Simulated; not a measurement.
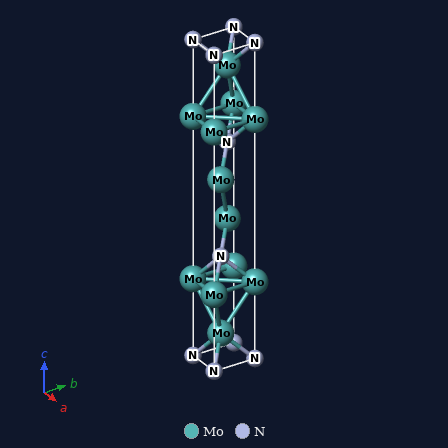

System: Mo₂N, space group R-3m (No. 166). The picture shows the conventional cell.

Structure:
```
CELL_PARAMETERS angstrom
1.44078 0.83184 5.00210
-1.44078 0.83184 5.00210
0.00000 -1.66367 5.00210
ATOMIC_POSITIONS crystal
Mo 0.75711 0.75711 0.75711
Mo 0.24289 0.24289 0.24289
N 0.00000 0.00000 0.00000
```

Computed with an electronic-structure code: all-electron LAPW DFT, no spin polarisation; energies at scaled volumes of the given cell, shape and fractions fixed, counted from the fit's minimum, third-order Birch-Murnaghan fit. Level: LDA.

- k mesh: 11×11×11
- occupations: Fermi–Dirac
- smearing width: 0.05 eV
- potentials: all electron LAPW, scalar relativistic
- program settings: basis error eV/atom 0.002

What does the calculation give for the energy against volume? The volume takes the values 11.27, 11.51, 11.75, 11.99, 12.23, 12.47, 12.71 Å³/atom.

A third-order Birch–Murnaghan fit gives V0 = 11.54 Å³/atom, B0 = 355 GPa and B′ = 4.5. The energy is 8 meV/atom at volume 11.27 Å³/atom and 109 meV/atom at 12.71 Å³/atom; the lowest computed point is at volume 11.51 Å³/atom (0 meV/atom), in a single well.

| volume (Å³/atom) | energy (meV/atom) |
| --- | --- |
| 11.27 | 8 |
| 11.51 | 0 |
| 11.75 | 4 |
| 11.99 | 18 |
| 12.23 | 41 |
| 12.47 | 71 |
| 12.71 | 109 |

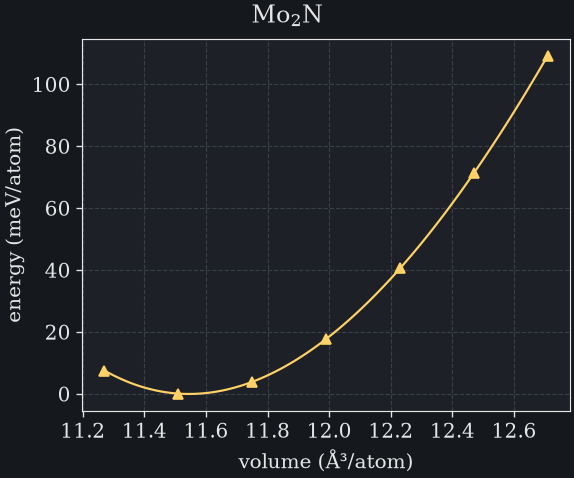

Limits of the calculation: the atomic fractions, and in a volume scan the shape, are frozen while scaling, which makes layered, chain and framework solids too stiff.

The LDA equation of state behind this (3 atoms in its input) took 4.3 min of wall time on 2 threads of Arm Neoverse V2. The host was shared, so the time is rough. The program was a development build.
